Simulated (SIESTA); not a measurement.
## A series of single points on CdI2

System: CdI2 (3 atoms in the cell).
Method: Kohn-Sham DFT of a periodic cell, PBE, PseudoDojo 0.4 standard, converted to PSML, no spin polarisation (SIESTA 5.4.2).

The 7 runs differ only in the geometry, by an even scaling of the cell at fixed fractional positions. The structure derives from an entry of the Crystallography Open Database.

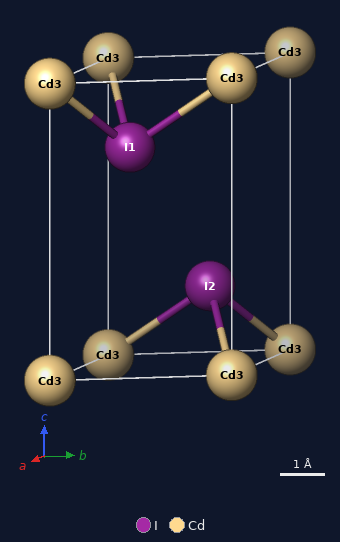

Figure 1. The structure of run 4 (ball-and-stick view of the cell of the calculation, seen slightly off an axis; atoms are numbered from 1 in the order of the input). An atom can appear more than once, as a periodic image.

### Input of run 4
```
SystemName                      CdI2
SystemLabel                     CdI2
NumberOfSpecies                 2
NumberOfAtoms                   3
%block ChemicalSpeciesLabel
  1  53 I
  2  48 Cd
%endblock ChemicalSpeciesLabel

LatticeConstant                 1.0 Ang
%block LatticeVectors
     4.2440000000     0.0000000000     0.0000000000
    -2.1220000000     3.6754118137     0.0000000000
     0.0000000000     0.0000000000     6.8590000000
%endblock LatticeVectors
AtomicCoordinatesFormat         Fractional
%block AtomicCoordinatesAndAtomicSpecies
     0.6666666667     0.3333333333     0.7508000000  1  I
     0.3333333333     0.6666666667     0.2492000000  1  I
     0.0000000000     0.0000000000     0.0000000000  2  Cd
%endblock AtomicCoordinatesAndAtomicSpecies

%block kgrid.MonkhorstPack
    7   0   0  0.0
    0   7   0  0.0
    0   0   4  0.0
%endblock kgrid.MonkhorstPack
XC.Functional                   GGA
XC.Authors                      PBE
PAO.BasisSize                   DZP
PAO.EnergyShift                 0.003 Ry
Mesh.Cutoff                     800 Ry
OccupationFunction              FD
ElectronicTemperature           0.05 eV
MaxSCFIterations                120
SCF.MustConverge                false
SCF.Mixer.Method                Pulay
SCF.Mixer.Weight                0.25
SCF.Mixer.History               8
SCF.DM.Tolerance                5.0e-05
SCF.H.Tolerance                 1.0e-03 eV
WriteForces                     true
Charge.Mulliken                 end
Charge.Hirshfeld                end
Charge.Voronoi                  end
SaveRho                         true
SaveElectrostaticPotential      true
%block PAO.Basis
  Cd 5
  n=4 0 2
    2.625 0.000
  n=5 0 2
    7.565 0.000
  n=4 1 2
    2.973 0.000
  n=5 1 1
    7.565
  n=4 2 2
    4.575 0.000
%endblock PAO.Basis
```

Command:
```bash
siesta < CdI2.fdf > CdI2.out 2>&1
```

Run 2 has the same physical settings and fractional positions; its lattice vectors (Å) are:
```
   4.186642    0.000000    0.000000
  -2.093321    3.625738    0.000000
   0.000000    0.000000    6.766299
```

### Results, with one run withheld

| run | volume per atom (Å³) | free energy per atom, from the lowest run given (meV) | pressure (GPa) | gap on the mesh (eV) |
| --- | --- | --- | --- | --- |
| 1 | 33.523 | 47.93 | 4.49 | 2.64 |
| 2 | 34.237 | ? | ? | ? |
| 3 | 34.950 | 17.20 | 2.51 | 2.60 |
| 4 | 35.663 | 8.05 | 1.63 | 2.57 |
| 5 | 36.377 | 2.51 | 0.89 | 2.54 |
| 6 | 37.090 | 0.00 | 0.25 | 2.52 |
| 7 | 37.803 | 0.33 | −0.37 | 2.49 |

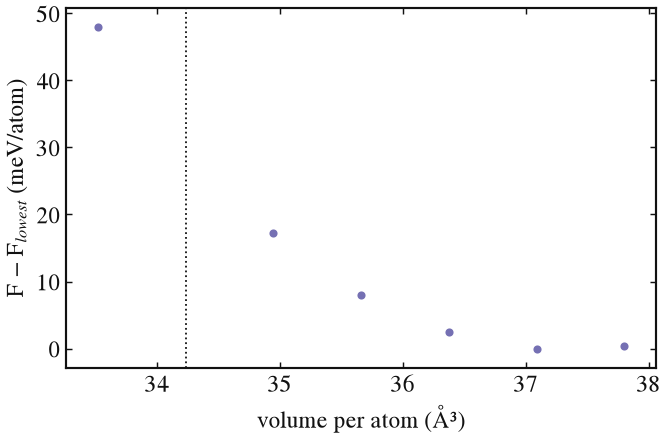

Figure 2. Free energy per atom of the runs given; the dotted line marks run 2.

What should run 2 give?

A cubic polynomial in V^(−2/3) (the Birch–Murnaghan form), fitted to the 6 runs given, misses them by at most 0.03 meV per atom. With x = V^(−2/3) − 0.09197 Å⁻², it reads F = 6.2534 + 5212.9 x + 1.0766e+06 x² + 7.8243e+06 x³ (meV per atom). At run 2 it gives 30.30 meV per atom, and the run itself gives 30.36. The slope of the fit gives a pressure −dF/dV of 3.43 GPa there, and the run prints 3.44 GPa. The fit has its minimum at 37.359 Å³ per atom, where V d²F/dV² gives 31.1 GPa. Cell shape and fractional positions are held, so this is the stiffness under even scaling; the relaxed bulk modulus wasn't computed and can be far lower in a crystal of layers, chains or molecules like this one. The gap on the mesh goes, without turning, from 2.64 eV in run 1 to 2.49 eV in run 7; run 2 has 2.62 eV. These are gaps of this functional on this mesh, which can miss the band edges; they aren't the measured gap.

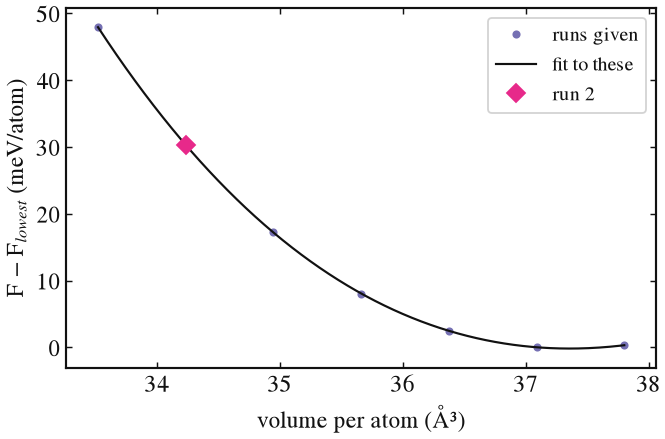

Figure 3. The fit and the withheld run.

### Some lines of the output (run 2)
```
[...]
outcell: Cell volume (Ang**3)        :    102.7102
stepf: Fermi-Dirac step function
siesta: Etot    =     -5474.063092
siesta: FreeEng =     -5474.063092
        iscf     Eharris(eV)        E_KS(eV)     FreeEng(eV)     dDmax    Ef(eV) dHmax(eV)
siesta: E_KS(eV) =            -5475.9521
siesta: E_KS - E_eggbox =     -5475.9521
siesta: Etot    =     -5475.952075
siesta: FreeEng =     -5475.952075
siesta:         Fermi =      -3.918408
siesta: Cell volume =        102.710163 Ang**3
    Orbital volume contribution        =           2.345513 eV
```

Notes: Points of doubt noted for this run: mulliken charges of long orbitals. With a small basis of atomic orbitals these values can differ much from converged plane-wave results.

Time and hardware: 7 timed runs behind this (PBE single point; inputs of 3 atoms) needed 21 to 25 s of wall time each (median 23 s), on one thread of Intel Xeon 6975P-C (Granite Rapids). The hosts were shared with other jobs, which can slow a run.
